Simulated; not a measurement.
## AgAu₃: an electron-density study

Space group I4/mmm; the calculation finds a residual pressure of about −5 GPa at this fixed cell. The cell comes from a database of computed structures, not from a measurement.

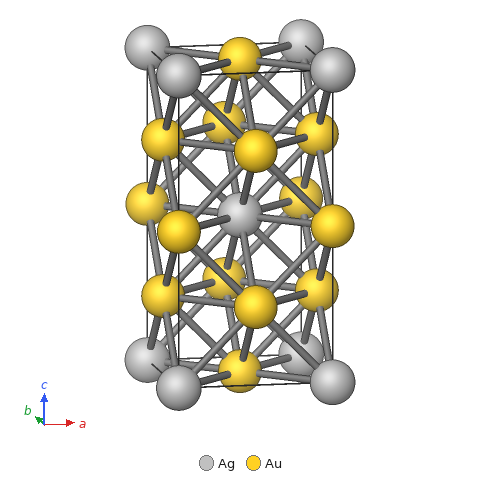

The conventional cell.

The calculation's input:

```
crystal:
  lattice:
    - [4.10495782, 0.0, 0.0]
    - [0.0, 4.10495782, 0.0]
    - [-2.05247891, -2.05247891, 4.15439272]
  atoms:
    - { symbol: Ag, position: [0.0, 0.0, 0.0] }
    - { symbol: Au, position: [0.25, 0.75, 0.5] }
    - { symbol: Au, position: [0.75, 0.25, 0.5] }
    - { symbol: Au, position: [0.5, 0.5, 0.0] }
basis:
  ecutwfc: 420
  fft_grid_basis: typed
kpoints:
  mp_grid: { grid: [10, 10, 10] }
hamiltonian:
  xc: pbesol
  pseudopotentials: { kind: paw }
scf:
  occupations: { method: gaussian, width: 0.05 }
output:
  forces: true
  stress: true
  eigenvalues: true
  bader: true
  write_density: true
  volumetric_format: npy
  elf: true
```

Command:

```sh
dft run input.yaml --threads 1 --pin off --max-ram 2560MiB --backend cpu --events-out ev --progress --plain --runs-dir out
```

The picture shows the conventional cell (a = 4.10 Å, b = 4.10 Å, c = 8.31 Å, α = 90.00°, β = 90.00°, γ = 90.00°).

Level of theory: DFT PBEsol, scalar-relativistic, plane waves, PAW.

Core electrons are frozen (PAW), so the maps are meaningful between the atoms, not at the nuclei.

## 1. Bonding charge

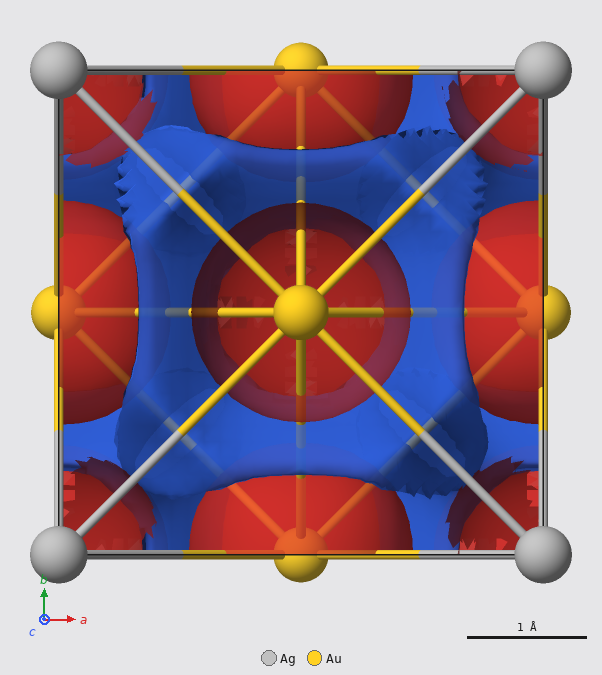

Bonding charge density, ρ(crystal) − Σ ρ(neutral atoms): blue surfaces at +0.03 and red ones at −0.03 e/Å³, in the conventional cell seen along the c axis (the regions close to the nuclei are left out). Cores are masked to 0.9 Å (Ag) and 0.9 Å (Au).

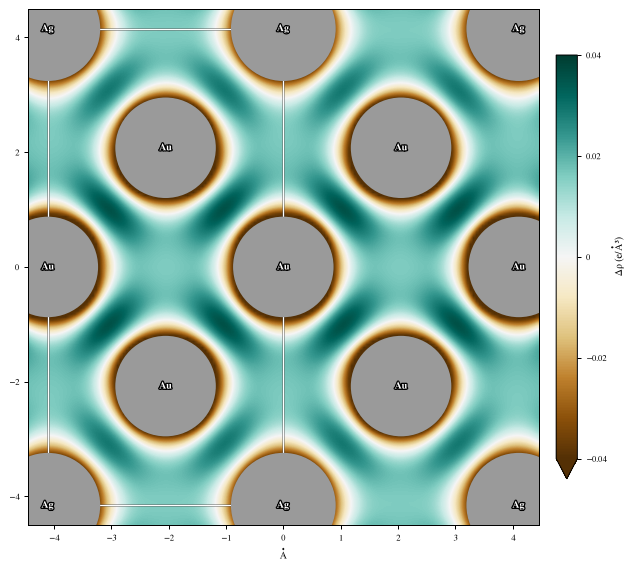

Also shown: a map on the (100) plane of the conventional cell, with grey discs over the atomic cores.

**What does the deformation density say about the bonding?**

Ag–Au (2.90 Å): Δρ is +0.03 e/Å³ at the midpoint.
- Au–Au (2.90 Å): Δρ is +0.04 e/Å³ at the midpoint.
- Over the whole cell, outside the masked cores, the largest gain, 0.04 e/Å³, lies 1.5 Å from a gold nucleus, and the largest loss lies at the edge of the masked core of Au.
- The rearranged charge, half the integral of |Δρ|, is about 0.25 e an atom.
- Bader charges: Ag +0.26 and Au −0.09 e. Among metals such charges hang on how the charge between the atoms is shared out.

## 2. One group of states

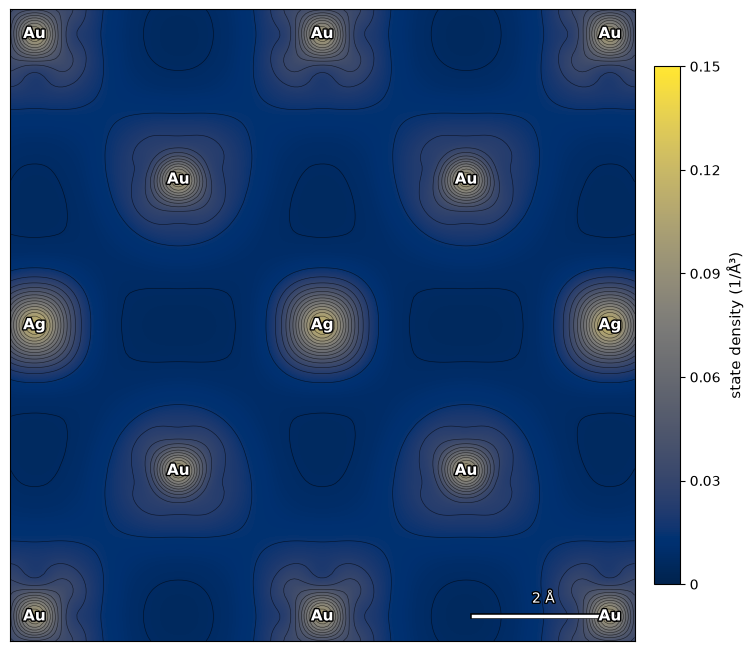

Density of the Kohn–Sham states from −9.2 to −6.1 eV about the Fermi level (the lower third of the occupied valence band), scaled to one electron a cell: a map on the (100) plane of the conventional cell.

**Which atoms and orbitals make up these states?**

Projected on a minimal set of atomic orbitals (Löwdin), they are Au 5d (45 %), Au 6s (35 %) and Ag 4d (15 %).
In space (atomic cells sized by Bader volumes) the density divides as Au about 80 % and Ag about 20 %.

## 3. Taking out a sublattice

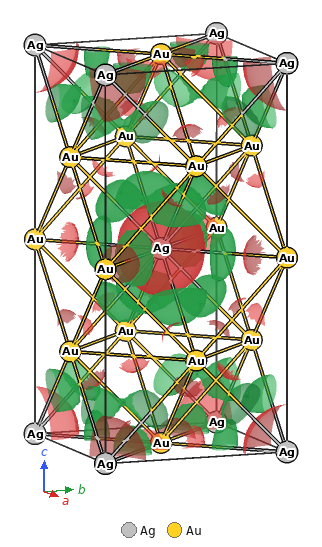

Density of the crystal less the densities of its Ag sublattice and of the rest (Au), each computed alone with the atoms in place (the rest without spin, the Ag sublattice without): green surfaces at +0.02 and red ones at −0.02 e/Å³, in the conventional cell seen slightly off an axis (the regions close to the nuclei are left out). Cores are masked to 0.9 Å (Ag) and 0.9 Å (Au).

**Which way does charge flow, and where does it go?**

Over the whole cell, outside the masked cores, the largest gain, 0.03 e/Å³, lies 1.4 Å from a gold nucleus and 1.5 Å from a silver one, and the largest loss lies at the edge of the masked core of Ag.
- About 0.4 e is rearranged for each Ag atom.
- By Bader's partition Ag carries +0.26 e, so it gives electrons to the rest. Among metals such charges hang on how the charge between the atoms is shared out.

**What is E(crystal) − E(Ag sublattice) − E(rest) for each Ag atom?**

E(crystal) − E(Ag sublattice) − E(rest) is −3.7 eV for each Ag atom (negative: bound). The references are the frozen sublattices, not the elements, so this isn't a formation energy. A moment in a sublattice run without spin would make it less negative.

## 4. Change of volume

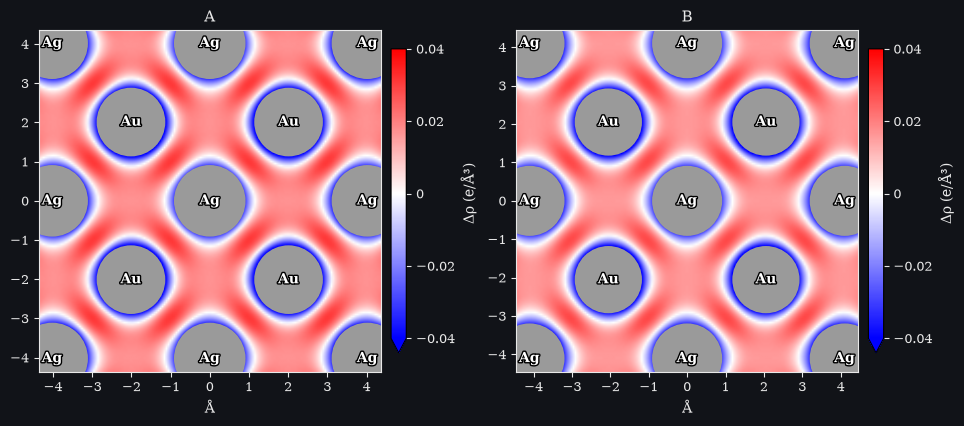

AgAu₃: deformation density on the (001) plane of the conventional cell at two volumes, with the same fractional coordinates and one colour scale. Grey discs cover the cores. Panel A has 94 % of the volume of panel B.

**What changes between the database cell and the scaled one?**

From B to A, Ag–Au goes from 2.90 to 2.84 Å, and Δρ at its midpoint from +0.028 to +0.031 e/Å³.
- The pressure is −5.0 GPa in B and 4.6 GPa in A.
- The rearranged charge is 0.25 e an atom in B and 0.26 e in A.

## 5. Putting it together

The two pressures give a mean stiffness −ΔP/Δln V of about 155 GPa over this range, with the atoms held at their fractional positions.

Run times: 68 s (base cell), 26 s (state densities), 35 s (the rest), 12 s (sublattice Ag) and 66 s (scaled cell), on 1 thread of Arm Neoverse N1 (shared host).
